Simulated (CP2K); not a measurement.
# A series of single points on Ta

System: Ta (P6₃/mmc, 2 atoms in the cell).
Method: Kohn-Sham DFT of a periodic cell, PBE, GTH-PBE with UZH-TZVP basis, no spin polarisation (CP2K 2026.2).

The 6 runs differ only in the geometry, by an even scaling of the cell at fixed fractional positions. The structure derives from a Materials Project entry.

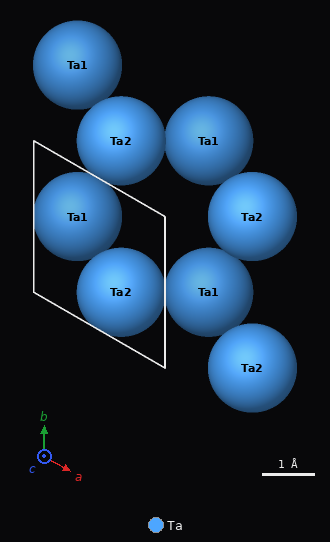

Figure 1. The structure of run 4 (spheres-only view of the cell of the calculation, repeated 2 × 2 × 1, along the c axis; atoms are numbered from 1 in the order of the input).

### Input of run 4
```
&GLOBAL
  PROJECT ta_eos
  RUN_TYPE ENERGY_FORCE
  PRINT_LEVEL LOW
&END GLOBAL
&FORCE_EVAL
  METHOD QS
  STRESS_TENSOR ANALYTICAL
  &DFT
    BASIS_SET_FILE_NAME BASIS_MOLOPT_UZH
    POTENTIAL_FILE_NAME POTENTIAL_UZH
    WFN_RESTART_FILE_NAME previous-RESTART.kp
    &MGRID
      CUTOFF 450
      REL_CUTOFF 60
      NGRIDS 4
    &END MGRID
    &QS
      METHOD GPW
      EPS_DEFAULT 1.0E-10
    &END QS
    &KPOINTS
      SCHEME MONKHORST-PACK 11 11 5
      GAMMA_CENTERED T
      SYMMETRY T
      SYMMETRY_BACKEND SPGLIB
    &END KPOINTS
    &SCF
      SCF_GUESS RESTART
      EPS_SCF 1.0E-6
      MAX_SCF 100
      ADDED_MOS 16
      CHOLESKY OFF
      EPS_EIGVAL 1.0E-7
      &DIAGONALIZATION ON
        ALGORITHM STANDARD
      &END DIAGONALIZATION
      &MIXING ON
        METHOD BROYDEN_MIXING
        ALPHA 0.4
        BETA 1.5
        NBUFFER 8
      &END MIXING
      &SMEAR ON
        METHOD FERMI_DIRAC
        ELECTRONIC_TEMPERATURE [K] 580.226
      &END SMEAR
    &END SCF
    &XC
      &XC_FUNCTIONAL PBE
      &END XC_FUNCTIONAL
    &END XC
    &PRINT
      &KPOINTS ON
      &END KPOINTS
      &MULLIKEN ON
      &END MULLIKEN
      &MO ON
        ENERGIES T
        OCCUPATION_NUMBERS T
        &EACH
          QS_SCF 0
        &END EACH
        ADD_LAST NUMERIC
      &END MO
    &END PRINT
  &END DFT
  &SUBSYS
    &CELL
      A 2.9195803945 0.0000000000 0.0000000000
      B -1.4597901972 2.5284307900 0.0000000000
      C 0.0000000000 0.0000000000 5.2004887322
      PERIODIC XYZ
    &END CELL
    &COORD
      Ta  -0.0000000001 1.6856205268 1.3001221831
      Ta  1.4597901974 0.8428102632 3.9003665492
    &END COORD
    &KIND Ta
      BASIS_SET TZVP-MOLOPT-PBE-GTH-q13
      POTENTIAL GTH-PBE-q13
    &END KIND
    &PRINT
      &ATOMIC_COORDINATES ON
      &END ATOMIC_COORDINATES
      &CELL ON
      &END CELL
    &END PRINT
  &END SUBSYS
  &PRINT
    &FORCES ON
    &END FORCES
    &STRESS_TENSOR ON
    &END STRESS_TENSOR
  &END PRINT
&END FORCE_EVAL
```

Command:
```bash
OMP_NUM_THREADS=1 cp2k.psmp -i ta_eos.inp -o ta_eos.out
```

Run 5 differs from it as follows:
```diff
-      A 2.9195803945 0.0000000000 0.0000000000
-      B -1.4597901972 2.5284307900 0.0000000000
-      C 0.0000000000 0.0000000000 5.2004887322
+      A 2.9385392399 0.0000000000 0.0000000000
+      B -1.4692696200 2.5448496318 0.0000000000
+      C 0.0000000000 0.0000000000 5.2342590858
-      Ta  -0.0000000001 1.6856205268 1.3001221831
-      Ta  1.4597901974 0.8428102632 3.9003665492
+      Ta  -0.0000000002 1.6965664213 1.3085647714
+      Ta  1.4692696201 0.8482832105 3.9256943143
```

### Results, with one run withheld

```csv
run,volume per atom (Å³),"free energy per atom, from the lowest run given (meV)",pressure (GPa)
1,17.689,29.23,10.84
2,18.066,9.37,6.15
3,18.442,0.00,1.90
4,19.195,8.89,−5.44
5,19.571,?,?
6,19.948,49.08,−11.47
```

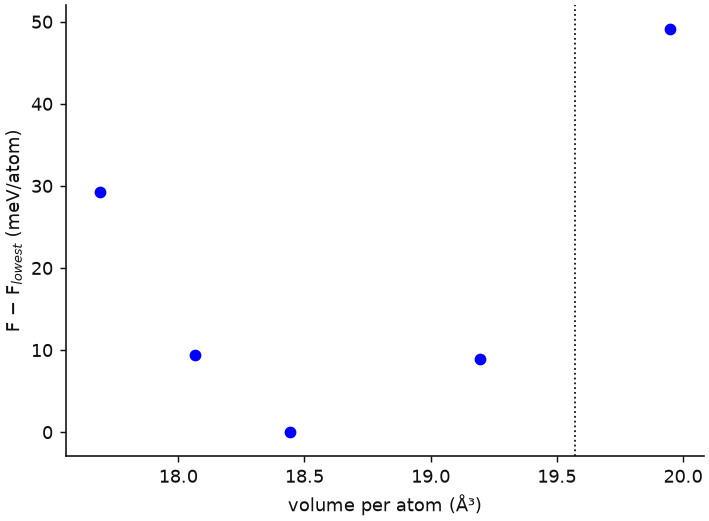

Figure 2. Free energy per atom of the runs given; the dotted line marks run 5.

Estimate the energy of run 5 from the others.

A cubic polynomial in V^(−2/3) (the Birch–Murnaghan form), fitted to the 5 runs given, misses them by at most 0.01 meV per atom. With x = V^(−2/3) − 0.14225 Å⁻², it reads F = −1.0475 − 197.08 x + 1.2304e+06 x² − 6.3177e+05 x³ (meV per atom). At run 5 it gives 25.41 meV per atom, and the run itself gives 25.45. The slope of the fit gives a pressure −dF/dV of −8.60 GPa there, and the run prints −8.60 GPa. The fit has its minimum at 18.623 Å³ per atom, where V d²F/dV² gives 191 GPa. Cell shape and fractional positions are held, so this is the stiffness under even scaling; the relaxed bulk modulus wasn't computed.

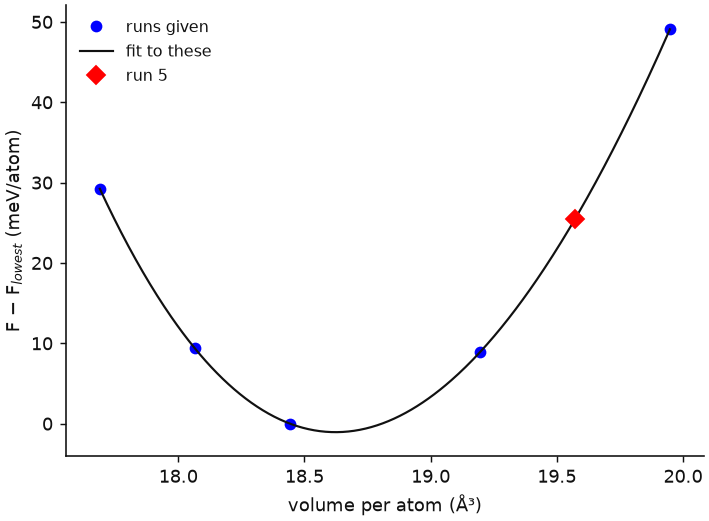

Figure 3. The fit and the withheld run.

### Some lines of the output (run 5)
```
[...]
 CELL| Volume [angstrom^3]:                                            39.142525
 CELL_REF| Volume [angstrom^3]:                                        39.142525
                        Smear method:                                FERMI_DIRAC
  Step     Update method      Time    Convergence         Total energy    Change
  Fermi energy:                                                 0.44883000351880
  Total energy:                                              -116.33317064955436
  Total energy (extrapolated to T->0):                       -116.33279064412842
 MO| E(Fermi):            0.448830 a.u.         12.213286 eV
```

Notes: Spin–orbit coupling is left out, which matters for Ta.

Run times: 6 timed runs behind this (PBE single point; inputs of 2 atoms) needed 83 s to 2.1 min of wall time each (median 98 s), on one thread of AMD EPYC 7R13 (Zen 3). The hosts were shared with other jobs.
